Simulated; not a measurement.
# KNbO3 (P4mm): a series of runs

One crystal, KNbO3, is run at these levels: r2SCAN0+D3(BJ), LDA+D3(BJ)-ATM; tasks: projected density of states, phonons.

Everything below comes from runs of the program. Logs are shortened: lines on timing, memory, paths and dates and some standing lists are left out, and cuts for length are marked.

**1. Starting point**

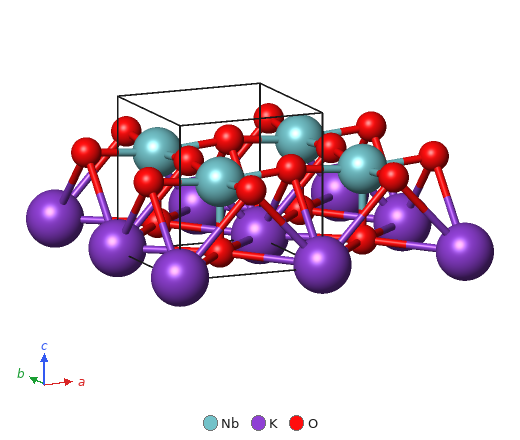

The structure, seen slightly off an axis (niobium teal, potassium purple, oxygen red).

Measurements of this composition are mostly on another form, of space group No. 38.

**2. Projected density of states, r2SCAN0+D3(BJ)**

Contents of input.yaml:

```yaml
crystal:
  lattice:
    - [3.996, 0.0, 0.0]
    - [0.0, 3.996, 0.0]
    - [0.0, 0.0, 4.063]
  atoms:
    - { symbol: Nb, position: [0.5, 0.5, 0.5] }
    - { symbol: K, position: [0.0, 0.0, 0.018] }
    - { symbol: O, position: [0.0, 0.5, 0.54] }
    - { symbol: O, position: [0.5, 0.0, 0.54] }
    - { symbol: O, position: [0.5, 0.5, 0.044] }
hamiltonian:
  xc: r2scan0
  pseudopotentials: { kind: paw, accuracy: standard }
  dispersion: d3bj
kpoints:
  mp_grid: { grid: [4, 4, 4] }
scf:
  occupations: { method: fermi_dirac, width: 0.05 }
  n_extra_bands: 12
output:
  forces: true
  stress: true
  eigenvalues: true
  dos: { projected: true, de: 0.05 }
```

Potentials or basis: SSSP efficiency PAW.

The run is started by

```console
$ dft run input.yaml --threads 2 --pin off --max-ram 5120MiB --backend cpu --events-out ev --progress --plain --runs-dir out
```

What it wrote:

```text
Warning: the engine holds no damping parameters fitted to this dispersion correction and functional, so the run takes those fitted to r2scan0 beside the three-body term, which d3bj leaves out (hamiltonian.dispersion, under Limitations)
Warning: output.stress: scf.convergence.dr2_threshold = 1e-7 eV (the SCF's general default) is looser than the 5e-10 eV advised for a printed stress (1e-10 eV for each atom of the cell: 5). What an SCF threshold leaves in a stress goes as its square root, and in the free energy as the threshold itself, and one threshold admits the most on a small cell: of the crystals measured, under no hybrid functional and no lock of the moments, on runs that ended without the residual-converged pass, on stresses that held no estimate of that error, the worst erred by over 100 MPa in a component at 1e-7 eV an atom and by under 5 at 1e-10. Set scf.convergence.dr2_threshold to 5e-10 eV or tighter. The threshold is an SCF's pass mark: one that does not reach it within its budget of iterations ends unconverged, or closes short of it on a stop that the run arms, and scf.convergence.dr2_threshold's page says what that costs each kind of run
Warning: output.stress: scf.exx.energy_threshold = 1e-6 eV is looser than the 5e-8 eV advised for a stress under a hybrid functional (1e-8 eV for each atom of the cell: 5). Every SCF of the exchange loop can meet its threshold on dr2 while the loop round them stops early: no threshold on dr2 bounds what that leaves in the stress. Set scf.exx.energy_threshold to 5e-8 eV or tighter. The threshold is the loop's pass mark: a loop that does not reach it within its budget of cycles ends unconverged, and scf.exx.energy_threshold's page has the law
Warning: RAYON_NUM_THREADS=2 ignored (pool sized by the plan → 2); use --threads N
scf.n_extra_bands = 12 over 20 filled bands (N_el = 40.0): the run solves 32 bands
Engine: dft, aarch64-unknown-linux-gnu
Pseudopotentials: kind: paw
Pseudopotential: Nb, paw, valence charge 13, recommended cutoff 544.227725 eV (normal), Nb.paw
Pseudopotential: K, paw, valence charge 9, recommended cutoff 816.341587 eV (normal), K.paw
Pseudopotential: O, paw, valence charge 6, recommended cutoff 680.284656 eV (normal), O.paw
Functional definition: r2SCAN0
  parameter a = 0.25
  parameter k0 = 0.174
  parameter k1 = 0.065
  parameter a1 = 4.9479
  exchange = (1 - a)*r2scan_x(k0 = k0, k1 = k1, a1 = a1) + a*exact_x
  correlation = r2scan_c
Crystal: 5 atoms, lattice volume = 64.878 Å³
Basis set: ecut = 816.341587 eV, 3415 PW (Γ), exchange–correlation on 216×216×216 points (64 copies of the dense FFT grid, shifted against one another)
Bands: 32, of which v1, the nominal top of the filled ones, is band 20 counted from 1 (19 counted from 0)
Symmetry: 8 space group operations
Space group: P4mm (ITA 99), of the structure as read, at distance tolerance 4.0e-5 Å
k-points: 18 of 64 (time reversal used)
Non-local potential: Nb, projectors of the file, l = 0: 2, l = 1: 2, l = 2: 2
Non-local potential: K, projectors of the file, l = 0: 2, l = 1: 2, l = 2: 2
Non-local potential: O, projectors of the file, l = 0: 2, l = 1: 2
PAW form: soft (Blöchl's): semilocal exchange-correlation on the pseudo side does not see the compensation charge
PAW frozen core: Nb, regenerated for the run's functional, and the local potential with it (the file was generated under x = pbe(κ = 0.804, μ = 0.2195149727645171), c = pbe(β = 0.06672455060314922))
PAW frozen core: K, regenerated for the run's functional, and the local potential with it (the file was generated under x = pbe(κ = 0.804, μ = 0.2195149727645171), c = pbe(β = 0.06672455060314922))
PAW frozen core: O, regenerated for the run's functional, and the local potential with it (the file was generated under x = pbe(κ = 0.804, μ = 0.2195149727645171), c = pbe(β = 0.06672455060314922))
PAW one-centre angular grid: Nb, 590 points (default); XC on 160 Gauss nodes
PAW one-centre angular grid: K, 302 points (default); XC on 160 Gauss nodes
PAW one-centre angular grid: O, 302 points (default); XC on 160 Gauss nodes
Initial density: superposition of atomic densities (chi_scale 0.1, normalization cell, long waves kept (reshape's long-wave potential 0.00 eV rms))
Initial wavefunctions: pseudopotential atomic-orbital guess
Functional: x = r2scan, c = r2scan; τ floored in thin density (d = 2e-4 eV/Å³), warm-up for x = 0.75 r2scan + 0.25 exact, c = r2scan; τ floored in thin density (d = 2e-4 eV/Å³)
iter 1 solved again at ethr=1.59e-2 eV; its pass at ethr=1.00e-1 eV (dr2=6.36e0 eV) is discarded
SCF iter   1: F=—  HF=-7815.598198 eV  |F-HF|=—  |Δ(HF+E_count)|=         —  Δρ=8.42e-2  dr2=6.38e0  dr2_τ=1.79e0  ethr=1.59e-2  ⟨swp⟩=2.4  Hψ=3124  notcnv=0
preconditioner: auto → none  [insulator: Δε(μ)=3.873 eV  Ē_g=16.896 eV  σ=0.050 eV  W_gap=1.00  n_scr=18 (ndim 8)  ℏωp=25.3 eV  f_vac=0.000  D(μ)=0.00/eV (n_scr^D=0)]
SCF iter   2: F=—  HF=-7814.584792 eV  |F-HF|=—  |Δ(HF+E_count)|=    1.01e0  Δρ=8.04e-2  dr2=3.54e0  dr2_τ=2.75e0  ethr=1.59e-2  ⟨swp⟩=3.6  Hψ=1532  notcnv=0  defer=2
SCF iter   3: F=—  HF=-7813.987136 eV  |F-HF|=—  |Δ(HF+E_count)|=   5.98e-1  Δρ=2.48e-2  dr2=3.58e-1  dr2_τ=9.72e-2  ethr=8.84e-3  ⟨swp⟩=3.1  Hψ=1299  notcnv=0  defer=2
iter 4 solved again at ethr=4.85e-5 eV; its pass at ethr=8.96e-4 eV (dr2=1.94e-2 eV) is discarded
SCF iter   4: F=—  HF=-7813.958565 eV  |F-HF|=—  |Δ(HF+E_count)|=   2.86e-2  Δρ=8.47e-3  dr2=1.94e-2  dr2_τ=9.22e-3  ethr=4.85e-5  ⟨swp⟩=2.4  Hψ=2440  notcnv=0  defer=1
SCF iter   5: F=—  HF=-7813.968129 eV  |F-HF|=—  |Δ(HF+E_count)|=   9.56e-3  Δρ=5.38e-3  dr2=1.69e-2  dr2_τ=6.74e-3  ethr=4.85e-5  ⟨swp⟩=3.3  Hψ=1372  notcnv=0  defer=1
SCF iter   6: F=-7813.964924 eV  HF=-7813.964909 eV  |F-HF|=1.53e-5  |Δ(HF+E_count)|=   3.22e-3  Δρ=7.51e-4  dr2=1.29e-4  dr2_τ=6.82e-5  ethr=4.22e-5  ⟨swp⟩=2.9  Hψ=1035  notcnv=0  defer=1
SCF 1 stopped early in 6 iterations: F = -7813.964924 eV  dr2 = 1.29e-4
Initial density: handed on by an earlier stage of this run
Initial wavefunctions: those handed on with the density
Functional: x = 0.75 r2scan + 0.25 exact, c = r2scan; τ floored in thin density (d = 2e-4 eV/Å³)
Frozen-core exchange: fock
SCF iter   1: F=—  HF=-7811.644122 eV  |F-HF|=—  |Δ(HF+E_count)|=         —  Δρ=1.44e-2  dr2=2.18e-1  dr2_τ=6.05e-2  ethr=3.23e-6  ⟨swp⟩=7.4  Hψ=2837  notcnv=0
preconditioner: auto → none  [insulator: Δε(μ)=4.323 eV  Ē_g=19.402 eV  σ=0.050 eV  W_gap=1.00  n_scr=18 (ndim 8)  ℏωp=25.3 eV  f_vac=0.015  D(μ)=0.00/eV (n_scr^D=0)]
SCF iter   2: F=—  HF=-7811.581758 eV  |F-HF|=—  |Δ(HF+E_count)|=   6.24e-2  Δρ=3.16e-3  dr2=1.04e-2  dr2_τ=2.74e-3  ethr=3.23e-6  ⟨swp⟩=5.1  Hψ=1944  notcnv=0
SCF iter   3: F=—  HF=-7811.597182 eV  |F-HF|=—  |Δ(HF+E_count)|=   1.54e-2  Δρ=2.11e-3  dr2=4.38e-3  dr2_τ=4.43e-4  ethr=3.23e-6  ⟨swp⟩=4.1  Hψ=1451  notcnv=0
SCF iter   4: F=—  HF=-7811.596138 eV  |F-HF|=—  |Δ(HF+E_count)|=   1.04e-3  Δρ=2.92e-4  dr2=5.21e-5  dr2_τ=2.06e-5  ethr=3.23e-6  ⟨swp⟩=3.0  Hψ=1149  notcnv=0
SCF iter   5: F=—  HF=-7811.596468 eV  |F-HF|=—  |Δ(HF+E_count)|=   3.30e-4  Δρ=3.63e-4  dr2=6.31e-5  dr2_τ=6.00e-5  ethr=4.98e-8  ⟨swp⟩=5.0  Hψ=1796  notcnv=0
SCF iter   6: F=—  HF=-7811.596455 eV  |F-HF|=—  |Δ(HF+E_count)|=   1.32e-5  Δρ=1.47e-4  dr2=1.66e-5  dr2_τ=4.35e-6  ethr=4.98e-8  ⟨swp⟩=3.0  Hψ=1133  notcnv=0
SCF iter   7: F=-7811.596450 eV  HF=-7811.596451 eV  |F-HF|=1.85e-6  |Δ(HF+E_count)|=   3.68e-6  Δρ=5.00e-5  dr2=3.13e-6  dr2_τ=3.39e-7  ethr=3.89e-8  ⟨swp⟩=2.9  Hψ=975  notcnv=0
SCF 2 stopped early in 7 iterations: F = -7811.596450 eV  dr2 = 3.13e-6
  Residual-converged pass: ⟨swp⟩=5.0  Hψ=1660  notcnv=0  max |occ|·‖R‖ = 6.6e-6 eV (tolerance 6.7e-6 eV)  dr2=3.08e-6  dr2_τ=4.15e-7  dr2_onsite=3.13e-8  max |Δocc| = 9.1e-26
hybrid outer 1: dexx = +1.905e-2 eV, tail = 2.44e-5 eV
Frozen-core exchange: fock
SCF iter   1: F=—  HF=-7811.596703 eV  |F-HF|=—  |Δ(HF+E_count)|=         —  Δρ=1.22e-4  dr2=3.47e-6  dr2_τ=2.88e-6  ethr=3.05e-7  ⟨swp⟩=5.1  Hψ=1471  notcnv=0
preconditioner: auto → none  [insulator: Δε(μ)=3.899 eV  Ē_g=19.270 eV  σ=0.050 eV  W_gap=1.00  n_scr=18 (ndim 8)  ℏωp=25.3 eV  f_vac=0.017  D(μ)=0.00/eV (n_scr^D=0)]
SCF iter   2: F=—  HF=-7811.596703 eV  |F-HF|=—  |Δ(HF+E_count)|=   2.99e-7  Δρ=5.03e-5  dr2=1.16e-6  dr2_τ=1.03e-6  ethr=8.03e-9  ⟨swp⟩=4.0  Hψ=1116  notcnv=0
SCF iter   3: F=—  HF=-7811.596702 eV  |F-HF|=—  |Δ(HF+E_count)|=   1.98e-7  Δρ=1.12e-5  dr2=1.81e-7  dr2_τ=2.76e-7  ethr=2.24e-9  ⟨swp⟩=3.0  Hψ=1058  notcnv=0
SCF iter   4: F=—  HF=-7811.596703 eV  |F-HF|=—  |Δ(HF+E_count)|=   4.16e-7  Δρ=1.19e-5  dr2=1.03e-7  dr2_τ=2.03e-8  ethr=2.32e-10  ⟨swp⟩=3.8  Hψ=1294  notcnv=0  defer=3
SCF iter   5: F=—  HF=-7811.596703 eV  |F-HF|=—  |Δ(HF+E_count)|=   2.05e-8  Δρ=1.98e-6  dr2=4.04e-9  dr2_τ=9.74e-10  ethr=1.98e-10  ⟨swp⟩=2.7  Hψ=974  notcnv=0  defer=1
SCF iter   6: F=—  HF=-7811.596703 eV  |F-HF|=—  |Δ(HF+E_count)|=   1.95e-8  Δρ=2.27e-6  dr2=1.19e-9  dr2_τ=3.03e-9  ethr=2.47e-12  ⟨swp⟩=5.1  Hψ=1743  notcnv=0  defer=1
SCF iter   7: F=-7811.596703 eV  HF=-7811.596703 eV  |F-HF|=3.37e-11  |Δ(HF+E_count)|=  2.65e-10  Δρ=4.11e-7  dr2=2.15e-10  dr2_τ=3.02e-10  ethr=2.47e-12  ⟨swp⟩=2.1  Hψ=940  notcnv=0  defer=1
SCF 3 converged in 7 iterations: F = -7811.596703 eV  dr2 = 2.15e-10
  Residual-converged pass: ⟨swp⟩=4.0  Hψ=1272  notcnv=0  max |occ|·‖R‖ = 7.0e-7 eV (tolerance 7.0e-7 eV)  dr2=2.08e-10  dr2_τ=1.91e-10  dr2_onsite=4.79e-12  max |Δocc| = 8.4e-30
hybrid outer 2: dexx = +8.826e-7 eV, tail = 1.30e-8 eV, Δε = 5.84e-3 eV (about 1.29e-4 eV left of the loop's levels), ΔF = 5.19e-3 eV/Å (tail 5.41e-4)
hybrid SCF converged: 2 outer / 14 inner (+6 warm-up), last move |dexx| = 8.83e-7 eV, tail = 1.30e-8 eV
Stability not checked: this state was not tested for a lower state beside it, because the functional holds exact exchange (a hybrid, or Hartree-Fock), whose exchange loop this test does not read (fock_operator; see scf.lower_state_search)
Free energy (F): -7811.596703 eV
Frozen-core exchange: fock
Harris-Foulkes:  -7811.596703 eV  (|F-HF|=3.37e-11)
Internal energy: -7811.596703 eV  (E = F + TS)
E sigma→0 (E₀):  -7811.596703 eV
Fermi energy:    8.682376 eV
--- Per-component energies (eV) ---
  E_band       = -345.697169
  E_kinetic    = 1580.368960
  E_local      = -2878.033157  (includes V_loc(G=0)·N_el)
  E_nonlocal   = 341.924489
  E_hartree    = 789.030393
  E_xc         = -691.701562
  E_vxc        = -747.975614  (∫ρ·V_xc dr)
  E_exx        = -135.328735  (= α·E_x^exact, valence–valence)
  E_paw        = -4021.056224  (= ΣΔE_a)
  E_vpaw       = 13.537218  (= ΣTr[D̂ρ^β])
  E_aug_tail   = -0.000119  (compensation charges beyond the density's cutoff)
  E_vtau       = 37.077775  (kinetic-family band-sum trace: ∫τ·v_τ [+ j·A + Jᵃ·Aᵃ] dr)
  E_ewald      = -2795.138623
  E_disp       = -0.730046  (pairwise vdW)
  E_core_change = -0.932078  (= ΣΔE_core)
  E_smearing   = -0.000000  (= −TS)
  E_closure    = -0.000000  (closes the sum)
  Σ components = -7811.596703   (vs F -7811.596703, Δ=0.00e0)
--- Forces (eV/Å), atoms counted from 1 ---
  atom   1  Nb     0.00000000     0.00000000    -0.29642136
  atom   2  K      0.00000000     0.00000000    -0.03849402
  atom   3  O      0.00000000     0.00000000    -0.05259514
  atom   4  O     -0.00000000     0.00000000    -0.05259514
  atom   5  O     -0.00000000     0.00000000     0.44005858
  max |Σ_I F_I| component: 4.71e-5 eV/Å
--- Stress (GPa, compression-positive) ---
       -7.616207       0.000000       0.000000
        0.000000      -7.616207       0.000000
       -0.000000       0.000000      -5.180386
  P = ⅓ Tr σ = -6.8043 GPa (-68.043 kbar)
--- Band table (eV; the first three rows and the last of 18) ---
  k-point 0: bands = ["-52.8569", "-27.1096", "-26.9440", "-26.9440", "-23.3496", "-12.8153", "-12.3696", "-12.3305", "-5.0449", "-5.0437", "-5.0437", "4.1084", "4.1613", "4.1613", "4.9900", "4.9900", "5.4297", "5.5423", "5.8295", "5.8295", "10.6201", "11.2773", "11.2773", "14.5806", "14.7471", "16.0858", "17.4627", "17.6071", "20.9390", "20.9390", "20.9853", "25.4053"]
  k-point 1: bands = ["-52.8558", "-27.1816", "-26.9408", "-26.9408", "-23.3363", "-12.7267", "-12.3205", "-12.0108", "-5.0262", "-5.0262", "-4.9717", "2.5172", "3.8725", "3.8725", "4.6382", "4.6382", "4.8587", "5.2044", "5.8414", "5.8414", "10.6751", "12.3888", "12.3888", "14.5918", "16.4161", "17.3775", "18.2037", "18.4408", "20.6500", "21.1387", "21.1387", "24.3342"]
  k-point 2: bands = ["-52.8547", "-27.2527", "-26.9377", "-26.9377", "-23.3232", "-12.7399", "-12.3105", "-11.4908", "-5.0087", "-5.0087", "-4.8961", "0.9996", "3.5455", "3.5455", "4.4532", "4.4532", "4.4706", "4.9938", "5.8268", "5.8268", "10.7316", "13.5113", "13.5113", "14.6013", "17.5565", "18.6560", "19.0312", "20.2398", "20.3372", "21.1986", "21.1986", "22.7199"]
  k-point 17: bands = ["-52.8488", "-27.2331", "-27.0998", "-27.0998", "-23.2965", "-11.4754", "-11.2614", "-11.2614", "-5.3064", "-5.3064", "-5.2756", "0.8560", "0.9010", "1.7229", "2.4451", "2.4451", "2.4593", "6.4796", "6.4796", "6.7192", "14.6564", "14.6564", "14.7229", "18.2776", "18.6155", "18.6155", "20.4120", "20.4418", "20.7779", "22.0869", "22.1924", "24.1827"]
```

Run time: 2.8 min. Hardware: 2 threads of Arm Neoverse V1, shared host; peak memory 3.5 GiB.

What came out:

```
Free energy            : -7811.5967 eV
Pressure               : -6.8 GPa
Largest force          : 0.440 eV/Å
Band gap on the k mesh : 3.90 eV, indirect (least direct gap 4.79 eV)
```

Forces in eV/Å, atoms in the order of the input:
```
Nb   0.000  0.000 -0.296
K    0.000  0.000 -0.038
O    0.000  0.000 -0.053
O    0.000  0.000 -0.053
O    0.000  0.000  0.440
```

States per cell in windows of 0.5 eV (zero at the valence-band top; states under -8 eV left out):
```
from (eV)  total  O 2p  Nb 4d  K 4p  O 2s  K 3p  Nb 5s
     -8.0   0.00  0.00   0.00  0.00  0.00  0.00   0.00
     -7.5   0.00  0.00   0.00  0.00  0.00  0.00   0.00
     -7.0   0.00  0.00   0.00  0.00  0.00  0.00   0.00
     -6.5   0.00  0.00   0.00  0.00  0.00  0.00   0.00
     -6.0   0.66  0.41   0.22  0.01  0.00  0.00   0.01
     -5.5   0.77  0.51   0.21  0.01  0.01  0.00   0.02
     -5.0   0.96  0.67   0.23  0.01  0.01  0.01   0.02
     -4.5   1.85  1.31   0.42  0.01  0.02  0.02   0.02
     -4.0   1.86  1.37   0.38  0.01  0.02  0.03   0.02
     -3.5   2.29  1.74   0.44  0.01  0.01  0.03   0.01
     -3.0   1.84  1.49   0.26  0.01  0.01  0.02   0.01
     -2.5   1.21  1.04   0.10  0.01  0.01  0.01   0.00
     -2.0   1.14  1.05   0.03  0.01  0.01  0.01   0.00
     -1.5   2.82  2.64   0.07  0.03  0.01  0.01   0.00
     -1.0   2.17  2.10   0.02  0.02  0.00  0.00   0.00
     -0.5   0.43  0.42   0.00  0.00  0.00  0.00   0.00
      0.0   0.00  0.00   0.00  0.00  0.00  0.00   0.00
      0.5   0.00  0.00   0.00  0.00  0.00  0.00   0.00
      1.0   0.00  0.00   0.00  0.00  0.00  0.00   0.00
      1.5   0.00  0.00   0.00  0.00  0.00  0.00   0.00
      2.0   0.00  0.00   0.00  0.00  0.00  0.00   0.00
      2.5   0.00  0.00   0.00  0.00  0.00  0.00   0.00
      3.0   0.00  0.00   0.00  0.00  0.00  0.00   0.00
      3.5   0.00  0.00   0.00  0.00  0.00  0.00   0.00
      4.0   0.06  0.00   0.06  0.00  0.00  0.00   0.00
      4.5   0.22  0.03   0.19  0.00  0.00  0.00   0.00
      5.0   0.55  0.09   0.44  0.00  0.00  0.00   0.00
      5.5   1.04  0.21   0.79  0.01  0.01  0.00   0.00
      6.0   1.29  0.29   0.92  0.02  0.01  0.00   0.00
      6.5   1.60  0.41   1.08  0.03  0.01  0.00   0.00
      7.0   0.97  0.26   0.61  0.03  0.00  0.00   0.00
      7.5   0.29  0.08   0.18  0.00  0.00  0.00   0.00
```

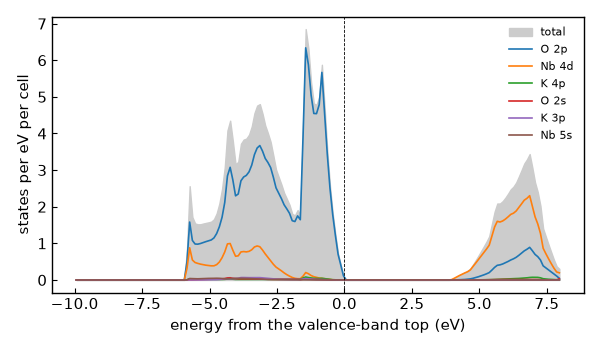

Density of states, up to where the computed bands end.

Caveat: the pressure holds a Pulay correction of +0.5 GPa for the finite cutoff; the dispersion damping was fitted for another functional or another form of the correction; the thresholds are loose for stress. A k mesh can miss the band edges.

(Part 1 of 2 ends here.)
